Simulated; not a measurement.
# Single-point calculation of AlN

AlN (P2₁, 8 atoms in the cell), computed with DFT PBEsol, scalar-relativistic, plane waves, PAW, PAW set soft_1, no spin polarisation.

The structure derives from an entry of the Crystallography Open Database. Figures and captions count atoms from 1; the log counts them from 0 in places.

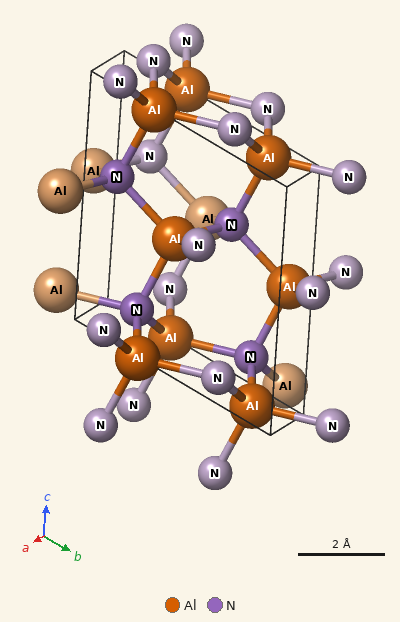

*The structure as given in the input (ball-and-stick view of the cell of the calculation, seen slightly off an axis; neighbours outside the cell are drawn fainter). An atom can appear more than once, as a periodic image.*

## Results in brief

| quantity | value |
| --- | --- |
| outcome | converged |
| space group (tolerance 0.01 Å) | P2₁ (4) |
| electrons treated | 32 |
| free energy | −3623.4632 eV |
| Fermi energy | 9.082 eV |
| gap on the k-point mesh | 3.97 eV |
| pressure | 1.17 GPa |
| largest force (length of the vector) | 1.325 eV/Å |
| hardware | 2 threads of Arm Neoverse V1, 24 GiB of memory available, shared host |
| wall time | 21 s (CPU time 43 s) |
| peak memory | 0.56 GiB |

## Notes

The program warns: the PAW datasets were made with another functional.

## The input
```yaml
crystal:
  lattice:
    - [-3.1135599857, 0.0, 0.0]
    - [0.0, 5.3928440876, 0.0]
    - [1.5567799928, -2.6964220438, -4.9833504711]
  atoms:
    - { symbol: Al, position: [1.0275114117, 0.3265624247, 0.9984958893] }
    - { symbol: Al, position: [0.5275114117, 0.8265624247, 0.9984958893] }
    - { symbol: Al, position: [0.2209844776, 0.9219334646, 0.4984958893] }
    - { symbol: Al, position: [0.7209844776, 0.4219334646, 0.4984958893] }
    - { symbol: "N", position: [0.7829992322, 0.1286024475, 0.6164985473] }
    - { symbol: "N", position: [0.2829992322, 0.6286024475, 0.6164985473] }
    - { symbol: "N", position: [0.0834993151, 0.7378960998, 0.1164985473] }
    - { symbol: "N", position: [0.5834993151, 0.2378960998, 0.1164985473] }
basis:
  ecutwfc: 520.0
kpoints:
  mp_grid: { grid: [8, 8, 8] }
hamiltonian:
  xc: pbesol
  pseudopotentials: { kind: paw, paw: { folder: soft_1 } }
scf:
  occupations: { method: gaussian, width: 0.05 }
output:
  forces: true
  stress: true
  eigenvalues: true
  write_density: true
  write_potential: true
  elf: true
  volumetric_format: npy
```

Launched with:
```bash
dft run input.yaml --threads 2 --pin off --max-ram 4096MiB --backend cpu --events-out ev --progress --plain --runs-dir out
```

## Output
```
Warning: [file] the record states the generating functional pbe (its physics header spells it `PBE`), which answers neither for hamiltonian.xc's functional nor for the pbesol family's — results may be inconsistent (PPs are generated against a specific XC)
Warning: [file] the record states the generating functional pbe (its physics header spells it `PBE`), which answers neither for hamiltonian.xc's functional nor for the pbesol family's — results may be inconsistent (PPs are generated against a specific XC)
Engine: dft, aarch64-unknown-linux-gnu
Pseudopotentials: kind: paw
Pseudopotential: Al, paw, valence charge 3, recommended cutoff 420 eV (normal), [file]
Pseudopotential: N, paw, valence charge 5, recommended cutoff 420 eV (normal), [file]
Functional definition: PBEsol
  exchange = pbesol_x
  correlation = pbesol_c
Crystal: 8 atoms, lattice volume = 83.675 Å³
Basis set: ecut = 520 eV, 2245 PW (Γ), exchange–correlation on 48×90×90 points (8 copies of the dense FFT grid, shifted against one another)
Bands: 24, of which v1, the nominal top of the filled ones, is band 16 counted from 1 (15 counted from 0)
Symmetry: 4 space group operations
Space group: P21 (ITA 4), of the structure as read, at distance tolerance 4.4e-5 Å
k-points: 150 of 512 (time reversal used)
Non-local potential: Al, projectors of the file, l = 0: 2, l = 1: 2, l = 2: 1
Non-local potential: N, projectors of the file, l = 0: 2, l = 1: 2, l = 2: 1
PAW form: soft (Blöchl's): semilocal exchange-correlation on the pseudo side does not see the compensation charge
PAW frozen core: Al, regenerated for the run's functional, and the local potential with it (the file was generated under x = pbe(κ = 0.804, μ = 0.2195149727645171), c = pbe(β = 0.06672455060314922))
PAW frozen core: N, regenerated for the run's functional, and the local potential with it (the file was generated under x = pbe(κ = 0.804, μ = 0.2195149727645171), c = pbe(β = 0.06672455060314922))
PAW one-centre angular grid: Al, 110 points (default); XC on 64 Gauss nodes
PAW one-centre angular grid: N, 110 points (default); XC on 64 Gauss nodes
Initial density: superposition of atomic densities (chi_scale 0.1, normalization cell, long waves kept (reshape's long-wave potential 0.00 eV rms))
Initial wavefunctions: pseudopotential atomic-orbital guess
Functional: x = pbesol(κ = 0.804, μ = 0.12345679012345678), c = pbesol(β = 0.046)
SCF iter   1: F=—  HF=-3628.971453 eV  |F-HF|=—  |Δ(HF+E_count)|=         —  Δρ=1.31e-1  dr2=1.78e1  ethr=3.10e-3  ⟨swp⟩=6.6  Hψ=19271  notcnv=0  defer=10
preconditioner: auto → none  [insulator: Δε(μ)=5.252 eV  Ē_g=14.084 eV  σ=0.050 eV  W_gap=1.00  n_scr=14 (ndim 8)  ℏωp=23.0 eV  f_vac=0.000  D(μ)=0.00/eV (n_scr^D=0)  ε∞_Penn≈3.7]
SCF iter   2: F=—  HF=-3623.705393 eV  |F-HF|=—  |Δ(HF+E_count)|=    5.27e0  Δρ=3.51e-2  dr2=7.48e-1  ethr=3.10e-3  ⟨swp⟩=3.0  Hψ=8530  notcnv=0  defer=524
SCF iter   3: F=—  HF=-3623.483679 eV  |F-HF|=—  |Δ(HF+E_count)|=   2.22e-1  Δρ=1.29e-2  dr2=7.96e-2  ethr=2.34e-3  ⟨swp⟩=1.4  Hψ=4069  notcnv=0  defer=524
SCF iter   4: F=—  HF=-3623.463118 eV  |F-HF|=—  |Δ(HF+E_count)|=   2.06e-2  Δρ=4.59e-4  dr2=9.43e-5  ethr=2.49e-4  ⟨swp⟩=2.0  Hψ=3752  notcnv=0  defer=524
SCF iter   5: F=—  HF=-3623.463178 eV  |F-HF|=—  |Δ(HF+E_count)|=   5.96e-5  Δρ=8.40e-5  dr2=3.25e-6  ethr=2.95e-7  ⟨swp⟩=2.1  Hψ=5815  notcnv=0  defer=524
SCF iter   6: F=-3623.463177 eV  HF=-3623.463177 eV  |F-HF|=3.28e-8  |Δ(HF+E_count)|=   4.82e-7  Δρ=1.28e-5  dr2=8.57e-8  ethr=3.13e-10  ⟨swp⟩=12.9  Hψ=26871  notcnv=0
SCF 1 converged in 6 iterations: F = -3623.463177 eV  dr2 = 8.57e-8
  greatest PAW one-centre occupation: 0.788 electrons in one spin orbital (limit 2), on the N atom at site 7 (counted from 0), in its partial waves of l = 0
```

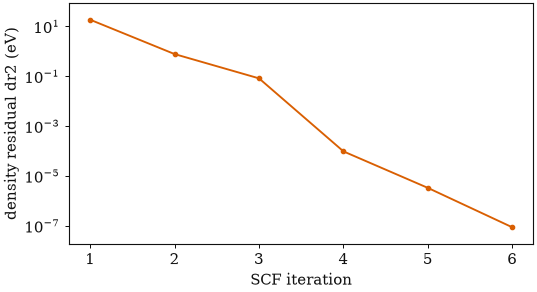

*Convergence of the self-consistent field: density residual dr2 against the SCF iteration.*

The residual falls at every step.

```
SCF converged after 6 iterations
Free energy (F): -3623.463177 eV
Harris-Foulkes:  -3623.463177 eV  (|F-HF|=3.28e-8)
Internal energy: -3623.463177 eV  (E = F + TS)
E sigma→0 (E₀):  -3623.463177 eV
Fermi energy:    9.081654 eV
--- Per-component energies (eV) ---
  E_band       = 57.105461
  E_kinetic    = 624.007500
  E_local      = -838.948119  (includes V_loc(G=0)·N_el)
  E_nonlocal   = 179.890940
  E_hartree    = 307.386833
  E_xc         = -391.948112
  E_vxc        = -425.966079  (∫ρ·V_xc dr)
  E_paw        = -2321.630530  (= ΣΔE_a)
  E_vpaw       = -96.645777  (= ΣTr[D̂ρ^β])
  E_aug_tail   = -0.000136  (compensation charges beyond the density's cutoff)
  E_ewald      = -1182.410504
  E_core_change = 0.188951  (= ΣΔE_core)
  E_smearing   = -0.000000  (= −TS)
  E_closure    = -0.000000  (closes the sum)
  Σ components = -3623.463177   (vs F -3623.463177, Δ=0.00e0)
--- Forces (eV/Å), atoms counted from 1 ---
  atom   1  Al     0.54184861     1.16282923     0.19515240
  atom   2  Al     0.54184861     1.16282923     0.19515240
  atom   3  Al    -0.54184861    -1.16282923     0.19515240
  atom   4  Al    -0.54184861    -1.16282923     0.19515240
  atom   5  N     -0.21529796     1.29242657    -0.19513077
  atom   6  N     -0.21529796     1.29242657    -0.19513077
  atom   7  N      0.21529796    -1.29242657    -0.19513077
  atom   8  N      0.21529796    -1.29242657    -0.19513077
  max |Σ_I F_I| component: 8.65e-5 eV/Å
--- Stress (GPa, compression-positive) ---
        8.339941       0.081794      -0.000000
        0.081763      -5.488319      -0.000000
       -0.000000      -0.000000       0.654384
  P = ⅓ Tr σ = 1.1687 GPa (11.687 kbar)
--- Band table (eV; the first three rows and the last of 150) ---
  k-point 0: bands = ["-8.1148", "-5.9370", "-5.7666", "-5.7666", "0.9963", "1.5607", "1.5607", "5.2676", "5.2676", "5.6278", "5.6278", "5.8923", "6.4406", "6.6127", "6.9723", "7.0958", "11.0675", "12.4317", "12.4317", "13.5577", "15.9752", "15.9752", "17.2980", "17.7745"]
  k-point 1: bands = ["-8.0542", "-6.0598", "-5.9535", "-5.5791", "1.2117", "1.3371", "1.9468", "4.8426", "5.1061", "5.6683", "5.9147", "5.9925", "6.4426", "6.5879", "6.7489", "6.9483", "11.3676", "11.9176", "12.8929", "13.5901", "15.9171", "16.2133", "17.1927", "17.8357"]
  k-point 2: bands = ["-7.8758", "-6.3792", "-6.1102", "-5.4214", "1.2838", "1.8057", "2.4445", "4.1949", "4.9260", "5.7831", "5.8851", "6.0534", "6.0591", "6.5151", "6.5323", "6.8831", "11.7481", "12.0297", "12.9995", "13.6468", "15.8762", "16.3709", "17.0106", "17.9510"]
  k-point 149: bands = ["-5.9763", "-5.7384", "-5.7384", "-5.6000", "1.3403", "1.3403", "1.7944", "2.5136", "3.9869", "4.7950", "5.0169", "5.5286", "5.5286", "5.7839", "5.7839", "6.4059", "12.1658", "12.1658", "12.4613", "13.3964", "15.2946", "16.0035", "16.0035", "16.8611"]
```

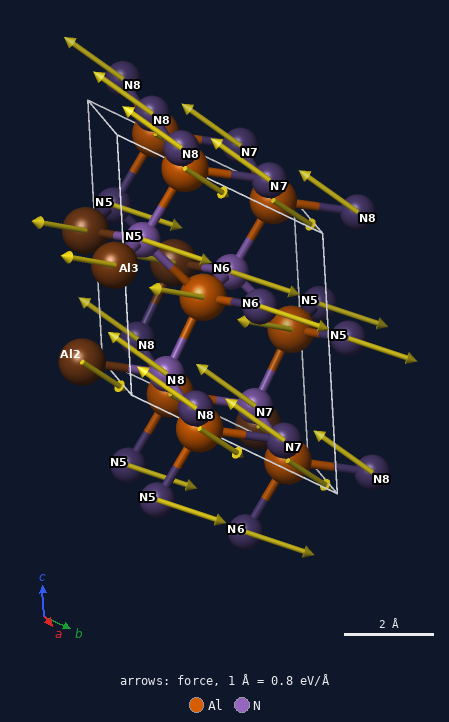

*Forces on the atoms as yellow arrows (ball-and-stick view of the cell of the calculation, seen slightly off an axis; neighbours outside the cell are drawn fainter; atoms are numbered from 1 in the order of the input).*

The largest act on all 4 N atoms (1.32 eV/Å); all 4 Al atoms (1.30 eV/Å). The geometry is not a stationary point of this energy.

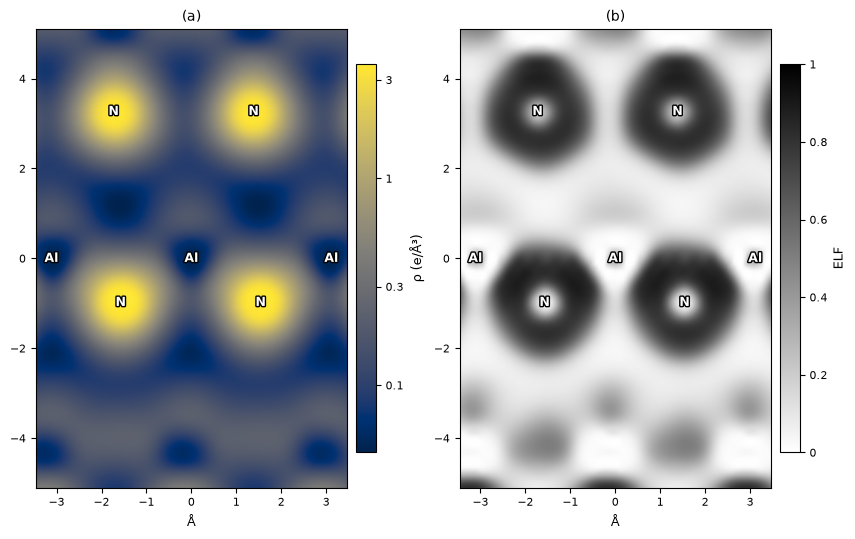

*(a) valence pseudo-density; (b) ELF on the (011) plane of the calculation cell.*

Atoms in the plane: Al and N. Away from the nuclei the density in this plane falls to 0.05 e/Å³ at its lowest. The plotted fields are those of the smooth pseudo-waves, so they aren't physical inside the PAW spheres.
